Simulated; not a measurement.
# SiNi3 (R-3m): further runs

The runs below take SiNi3 through relaxation of cell and atoms, with PBEsol.

Program: an electronic-structure code. These are calculated values, not measurements. Logs are shortened: lines on timing, memory, paths and dates and some standing lists are left out, and cuts for length are marked.

## (1) Starting point

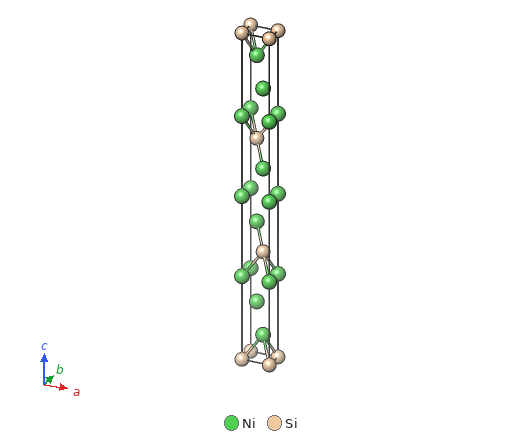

The structure, seen slightly off an axis (nickel green, silicon light orange).

The cell comes from a database or a generator and needn't be the stable form of this composition.

## (2) Relaxation of cell and atoms, PBEsol, collinear spin, ferromagnetic start, target pressure 20 GPa, at which the enthalpy is minimised

input.yaml reads:

```yaml
crystal:
  lattice:
    - [1.2928041287, 0.7464008117, 7.661989331]
    - [-1.2928041287, 0.7464008117, 7.661989331]
    - [0.0, -1.4928016234, 7.661989331]
  atoms:
    - { symbol: Ni, position: [0.254733, 0.254733, 0.254733], spin: 1.0 }
    - { symbol: Ni, position: [0.5, 0.5, 0.5], spin: 1.0 }
    - { symbol: Ni, position: [0.745267, 0.745267, 0.745267], spin: 1.0 }
    - { symbol: Si, position: [0.0, 0.0, 0.0] }
kpoints:
  mp_grid: { grid: [12, 12, 12] }
scf:
  occupations: { method: fermi_dirac, width: 0.05 }
hamiltonian:
  xc: pbesol
  pseudopotentials: { kind: all_electron, lapw: { basis_error: 0.002 } }
magnetization:
  spin_polarized: true
output:
  forces: true
  stress: true
relax:
  f_tol: 0.005
  max_steps: 60
  cell: { p_target: 20 }
```

Potentials or basis: all-electron LAPW, scalar-relativistic.

The run is started by

```console
> dft run input.yaml --threads 4 --pin off --max-ram 12288MiB --backend cpu --events-out ev --progress --plain --runs-dir out
```

The program printed:

```text
Warning: RAYON_NUM_THREADS=4 ignored (pool sized by the plan → 4); use --threads N
The last accepted step is kept in <dir> (removed where the run ends without a failure and the disk answers)
LAPW: plane waves up to 8.887 Å⁻¹, error target 2.0e-3 eV per atom; small_component_spin mean_spin; Si in spheres of 1.053 Å, 12 of its electrons in bands, Dirac shells []; Ni in spheres of 1.220 Å, 18 of its electrons in bands, Dirac shells [] (how accurate: hamiltonian.pseudopotentials.lapw.basis_error, Limitations)
Engine: dft, x86_64-unknown-linux-gnu
Pseudopotentials: kind: all_electron
Pseudopotential: Ni, LAPW, valence charge 18, lapw/all_electron/scalar/gaussian/Ni, Koelling and Harmon's equation, gaussian nucleus
Pseudopotential: Si, LAPW, valence charge 12, lapw/all_electron/scalar/gaussian/Si, Koelling and Harmon's equation, gaussian nucleus
Functional definition: PBEsol
  exchange = pbesol_x
  correlation = pbesol_c
Crystal: 4 atoms, lattice volume = 44.361 Å³
Basis set: ecut = 300.8845751756181 eV, 543 PW (Γ), FFT grids on a1−a3, a2−a3, a3, exchange–correlation at level 2
Bands: 42, of which v1, the nominal top of the filled ones, is band 33 counted from 1 (32 counted from 0)
Symmetry: 12 space group operations
Space group: R-3m (ITA 166), of the structure as read, at distance tolerance 3.5e-5 Å
Magnetic group: BNS 166.97 (UNI 1327), of the structure as read, at distance tolerance 3.5e-5 Å
k-points: 189 of 1728
Non-local potential: Ni, projectors of the file, none
Non-local potential: Si, projectors of the file, none
Initial density: superposition of atomic densities (chi_scale 0.1, normalization cell)
Starting moments: Σ|m| = 3 μB on 3 of 4 sites
Initial wavefunctions: plane waves of lowest kinetic energy (no species holds an atomic orbital)
Functional: x = pbesol(κ = 0.804, μ = 0.12345679012345678), c = pbesol(β = 0.046)
iter 1 solved again at ethr=1.17e-3 eV; its pass at ethr=1.00e-1 eV (dr2=7.73e-1 eV) is discarded
SCF iter   1: F=—  HF=-131922.943023 eV  |F-HF|=—  |Δ(HF+E_count)|=         —  Δρ=2.72e-2 (↑1.84e-2 ↓2.72e-2)  dr2=7.73e-1  dr2_m=1.36e-1  M=1.678 μB ∫|m|=1.945 μB  β_m=0.30  ethr=1.17e-3  ⟨swp⟩=2.1  Hψ=111379  notcnv=0
Mixer restart at iter 1: flushing history
preconditioner: auto → Kerker (q_TF=auto, 2.915 Å⁻¹)  [metal: Δε(μ)=0.002 eV  Ē_g=9.659 eV  σ=0.050 eV  W_gap=0.01  n_scr=18 (ndim 8)  ℏωp=32.5 eV  f_vac=0.000  D(μ)=4.98/eV (n_scr^D=58)]
spin=Collinear: Kerker preconditioning applied to the charge; magnetization (m = ρ↑ − ρ↓) channel mixes plain (no charge-response kernel on spin).
SCF iter   2: F=—  HF=-131922.972568 eV  |F-HF|=—  |Δ(HF+E_count)|=   2.95e-2  Δρ=2.07e-2 (↑1.52e-2 ↓2.07e-2)  dr2=3.46e-1  dr2_m=9.08e-2  M=1.535 μB ∫|m|=1.834 μB  β_m=0.65  ethr=1.17e-3  ⟨swp⟩=2.0  Hψ=46868  notcnv=0
SCF iter   3: F=—  HF=-131923.482192 eV  |F-HF|=—  |Δ(HF+E_count)|=   5.10e-1  Δρ=1.48e-2 (↑7.18e-3 ↓1.48e-2)  dr2=4.96e-1  dr2_m=1.48e-2  M=1.085 μB ∫|m|=1.377 μB  β_m=0.51  ethr=5.24e-4  ⟨swp⟩=2.5  Hψ=47191  notcnv=0
iter 4 solved again at ethr=1.55e-5 eV; its pass at ethr=5.24e-4 eV (dr2=1.02e-2 eV) is discarded
[... 106 lines left out ...]
preconditioner: auto → none  [metal: Δε(μ)=0.005 eV  Ē_g=10.298 eV  σ=0.050 eV  W_gap=0.03  n_scr=4 (ndim 8)  ℏωp=34.4 eV  f_vac=0.000  D(μ)=3.77/eV (n_scr^D=50)]
SCF iter   2: F=—  HF=-131922.974246 eV  |F-HF|=—  |Δ(HF+E_count)|=   9.26e-9  Δρ=2.22e-6 (↑2.22e-6 ↓2.22e-6)  dr2=7.72e-10  dr2_m=8.00e-13  M=0.000 μB ∫|m|=0.000 μB  β_m=0.61  ethr=3.75e-12  ⟨swp⟩=2.0  Hψ=43760  notcnv=0
SCF iter   3: F=-131922.974246 eV  HF=-131922.974246 eV  |F-HF|=7.19e-8  |Δ(HF+E_count)|=   2.30e-9  Δρ=2.12e-6 (↑2.09e-6 ↓2.12e-6)  dr2=5.04e-8  dr2_m=1.34e-13  M=0.000 μB ∫|m|=0.000 μB  ethr=3.24e-12 (applied; sched 1.17e-12)  ⟨swp⟩=3.0  Hψ=46689  notcnv=0
the starting moments were not kept: the SCF closed with an absolute magnetisation of 1.7e-5 μB, where they sum to 3 μB in size (3 sites). That is at most 0.1 of that sum. Measured as dr2_m measures the in/out step, that magnetisation stands 4.8e-11 eV from none, at or under the dr2_threshold of 1.0e-7 eV: it is no larger than a step whose dr2_m would equal this threshold.
SCF 6 converged in 3 iterations: F = -131922.974246 eV  dr2 = 5.04e-8
relax step   6: F+E_penalty+E_count = -131922.97424602 eV  Δ(F+E_penalty+E_count) = -8.596e-6 eV  max|allowed force component| = 1.417e-3 eV/Å  Δτ_max = 0.0000 Å  P = +19.985 GPa  Ω = 39.635 Å³  stress off target by 1.84e-2 GPa  SCF on the basis re-selected at this cell (its energy is not comparable with the rows above)  (3 SCF iters)
basis re-selected at this cell: Δ(F+E_penalty+E_count) = -8.596e-6 eV, ΔP = +0.000 GPa vs the last step (what re-selecting the basis moved, after the strain that the cell walked since its last selection, with what the two solves' SCF thresholds leave and, on support functions, any second-order correction that the steps lacked; it is no measure of the basis error at this ecutwfc). This SCF's stress stands 1.84e-2 GPa from its target on what of the cell is left free (relax.cell.stress_tol is 5.00e-2 GPa) and its largest allowed force component is 1.42e-3 eV/Å (relax.f_tol is 5.00e-3 eV/Å): within both
SCF converged after 3 iterations
Magnetization: 0.0000 μB (33.0000 up, 33.0000 down)
Absolute magnetization: 0.0000 μB (∫|ρ↑−ρ↓|)
Spin contamination: 0.0000 ħ² per cell (⟨S²⟩ above its minimum at these occupations)
Per-site moments (μB) at R_I (Å): [(1.6696741482746802e-6, 1.1749162554728716), (1.2085808418049737e-5, 1.1749162554728716), (1.6696741482746802e-6, 1.1749162554728716), (-7.045205752120864e-8, 1.014638186455949)]
Free energy (F): -131922.974246 eV
Harris-Foulkes:  -131922.974246 eV  (|F-HF|=7.19e-8)
Internal energy: -131922.942423 eV  (E = F + TS)
E sigma→0 (E₀):  -131922.958334 eV
Entropy (-TS):   -0.031823 eV (-7.956 meV/atom)
Fermi energy:    19.984061 eV
--- Per-component energies (eV) ---
  E_band       = -1360.730685
  E_kinetic    = 133930.206141
  E_xc         = -5646.770913
  E_electrostatic = -260206.377651  (all electrons and nuclei)
  E_smearing   = -0.031823  (= −TS)
  E_closure    = 0.000000  (closes the sum)
  E_atoms      = -131893.247205  (free atoms, spherical and without spin; not in F)
  Σ components = -131922.974246   (vs F -131922.974246, Δ=0.00e0)
  Basis errors (estimates in eV, not in F): energy 5.6e-4 per atom: plane waves 5.0e-4 (2.7e-4 summed), levels above the bands 7.0e-85, relativity 2.0e-8, radial functions 6.0e-5, core shells 1.2e-9; eigenvalues (radial functions only) 8.5e-7; not estimated: angular momenta, meshes, grids; target (lapw.basis_error) 2.0e-3; muffin-tin radii Si 1.015 Å, Ni 1.175 Å
--- Forces (eV/Å), atoms counted from 1 ---
  atom   1  Ni     0.00000000     0.00000000     0.00141702
  atom   2  Ni     0.00000000     0.00000000     0.00000000
  atom   3  Ni    -0.00000000    -0.00000000    -0.00141702
  atom   4  Si    -0.00000000     0.00000000     0.00000000
  max |Σ_I F_I| component: 2.89e-19 eV/Å
--- Stress (GPa, compression-positive) ---
       19.981583      -0.000000       0.000000
       -0.000000      19.981583      -0.000000
        0.000000      -0.000000      19.993136
  P = ⅓ Tr σ = 19.9854 GPa (199.854 kbar)
--- Relaxed structure (5 steps of the walk, 5 accepted, 1 SCFs on fresh bases) ---
  F+E_penalty+E_count = -131922.97424602 eV   max|allowed force component| = 1.417e-3 eV/Å   (the final SCF, on the basis selected at the relaxed cell)
  cell:  # Å, volume = 39.6349 Å³
    - [1.2408260248050962, 0.7163912394387157, 7.431315935377201]
    - [-1.2408260248050962, 0.7163912394387157, 7.431315935377201]
    - [5.558041617807511e-34, -1.4327824788774315, 7.431315935377201]
  atoms:
    - { symbol: Ni, position: [0.2539163172169938, 0.2539163172169938, 0.2539163172169938] }
    - { symbol: Ni, position: [0.5, 0.5, 0.49999999999999994] }
    - { symbol: Ni, position: [0.7460836827830063, 0.7460836827830063, 0.7460836827830063] }
    - { symbol: Si, position: [4.716800148750223e-20, 4.716800148750236e-20, 4.7168001487502236e-20] }
```

Run time: 11 min. Hardware: 4 threads of AMD EPYC (Zen 3), shared host; peak memory 1.9 GiB.

Results:

```
Free energy                                            : -131922.9742 eV
Relaxed volume                                         : 9.91 Å³/atom
Relaxed cell                                           : a = 7.568 Å, b = 7.568 Å, c = 7.568 Å, α = 18.87°, β = 18.87°, γ = 18.87°
Space group after relaxing                             : R-3m (No. 166)
Energy change on relaxing (the enthalpy is what falls) : +40.8 meV/atom
Ionic steps                                            : 6
Pressure after relaxing                                : 20.0 GPa
Net moment                                             : 0.00 μB per cell
Absolute moment                                        : 0.00 μB per cell
```

The path:
```csv
step,energy change (eV),largest force (eV/Å),volume (Å³)
1,0.0000,0.0596,44.36
2,0.0272,0.0852,41.12
3,0.2084,0.0623,39.30
4,0.1609,0.0168,39.65
5,0.1632,0.0016,39.63
6,0.1631,0.0014,39.63
```

Final structure:
```xyz
4
Lattice="1.2408 0.7164 7.4313 -1.2408 0.7164 7.4313 0.0000 -1.4328 7.4313" Properties=species:S:1:pos:R:3 pbc="T T T"
Ni    0.0000    0.0000    5.6608
Ni    0.0000    0.0000   11.1470
Ni    0.0000    0.0000   16.6332
Si    0.0000    0.0000    0.0000
```

Caveat: the starting moments weren't kept.

## (3) Relaxation of cell and atoms, PBEsol, collinear spin, ferromagnetic start, target pressure 30 GPa, at which the enthalpy is minimised

input.yaml, as its differences from that of step 2:

```diff
@@ -25,2 +25,2 @@
   max_steps: 60
-  cell: { p_target: 20 }
+  cell: { p_target: 30 }
```

Potentials or basis: all-electron LAPW, scalar-relativistic.

The run is started by

```console
> dft run input.yaml --threads 4 --pin off --max-ram 12288MiB --backend cpu --events-out ev --progress --plain --runs-dir out
```

Wall time 11 min (4 threads of AMD EPYC (Zen 3), shared host); peak memory 1.9 GiB.

Results (log left out):

| Quantity | Value |
| --- | --- |
| Free energy | -131922.7847 eV |
| Relaxed volume | 9.60 Å³/atom |
| Relaxed cell | a = 7.507 Å, b = 7.507 Å, c = 7.507 Å, α = 18.80°, β = 18.80°, γ = 18.80° |
| Space group after relaxing | R-3m (No. 166) |
| Energy change on relaxing (the enthalpy is what falls) | +88.2 meV/atom |
| Ionic steps | 7 |
| Pressure after relaxing | 30.0 GPa |
| Net moment | 0.00 μB per cell |
| Absolute moment | 0.00 μB per cell |

The path:
| step | energy change (eV) | largest force (eV/Å) | volume (Å³) |
| --- | --- | --- | --- |
| 1 | 0.0000 | 0.0596 | 44.36 |
| 2 | 0.1314 | 0.1265 | 39.92 |
| 3 | 0.4340 | 0.0944 | 38.01 |
| 4 | 0.3483 | 0.0255 | 38.44 |
| 5 | 0.3522 | 0.0064 | 38.42 |
| 6 | 0.3527 | 0.0001 | 38.41 |
| 7 | 0.3527 | 0.0003 | 38.41 |

Final structure:
```xyz
4
Lattice="1.2264 0.7081 7.3725 -1.2264 0.7081 7.3725 0.0000 -1.4161 7.3725" Properties=species:S:1:pos:R:3 pbc="T T T"
Ni    0.0000    0.0000    5.6115
Ni    0.0000    0.0000   11.0588
Ni    0.0000    0.0000   16.5060
Si    0.0000    0.0000    0.0000
```

Caveat: the starting moments weren't kept. Zero-point motion and thermal expansion aren't in these numbers.
